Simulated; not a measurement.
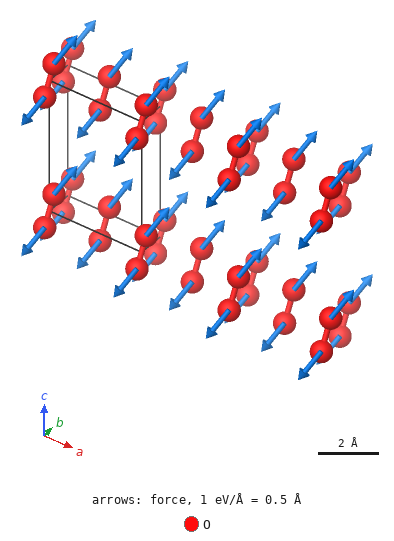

Starting geometry of a crystal of O (set up in P-1) with the computed forces as blue arrows. Style: ball-and-stick. Shown: the conventional cell (2 times the calculation's cell), repeated 3 × 1 × 1 with one cell outlined, slightly off an axis. Lengths and directions refer to the drawn axes.

Theory: DFT PBE+D3(BJ), scalar-relativistic, plane waves, PAW.

The input:
```yaml
crystal:
  lattice:
    - [0.0, 1.7007220374, 4.0792735047]
    - [1.6890173498, 0.0, 4.0792735047]
    - [1.6890173498, 1.7007220374, 0.0]
  atoms:
    - { symbol: O, position: [0.0521932889, 0.0917951897, 0.9052820691] }
    - { symbol: O, position: [0.9478067111, 0.9082048103, 0.0947179309] }
basis:
  ecutwfc: 420
kpoints:
  mp_grid: { grid: [14, 14, 14] }
hamiltonian:
  xc: pbe
  dispersion: d3bj
scf:
  occupations: { method: gaussian, width: 0.15 }
output:
  forces: true
  stress: true
  eigenvalues: true
relax:
  adjacent_minimum: "off"
  f_tol: 0.01
  max_steps: 80
  cell: { stress_tol: 0.1 }
```

Run as
```bash
dft run input.yaml --threads 1 --pin off --max-ram 2560MiB --backend cpu --events-out ev --progress --plain --runs-dir out
```

**What follows when this structure is relaxed?**

It isn't relaxed: the largest force vector, on O atoms, is 2.54 eV/Å. The final displacements follow the starting forces only in part (cosine between the two patterns 0.49). The energy falls by 52.7 meV per atom in 6 accepted moves (9 points after the start). The largest force component goes from 2.4 to 0.00097 eV/Å. Pressure: 6.79 GPa at the start and 0.00 GPa at the end. The line search rejected the trial step at point 1 of the run, counted from 0. At 2 points the geometry stayed and the basis and grid were re-selected for the new cell (energy shift of 0.4 meV per atom at most each time). The largest moves relative to the cell, 0.073 Å, are those of O1 and O2. O1 goes roughly along −a. The drawn cell changes as follows: a 3.401 → 3.395 Å (−0.2 %), b 3.378 → 3.385 Å (+0.2 %), c 4.420 → 4.435 Å (+0.3 %), β 112.6° → 112.4°; the volume changes by +0.5 %. Among the contacts that change: O1–O2 1.184 → 1.213 Å. The space group (tolerance 0.01 Å) goes from P-1 (No. 2) to Fmmm (No. 69).

Time and hardware: the PBE+D3(BJ) cell relaxation behind this (2 atoms in its input) took 3.7 min (wall time) on one thread of Arm Neoverse V1, with a peak memory of 0.64 GiB. The host was shared, and the program was a development build.
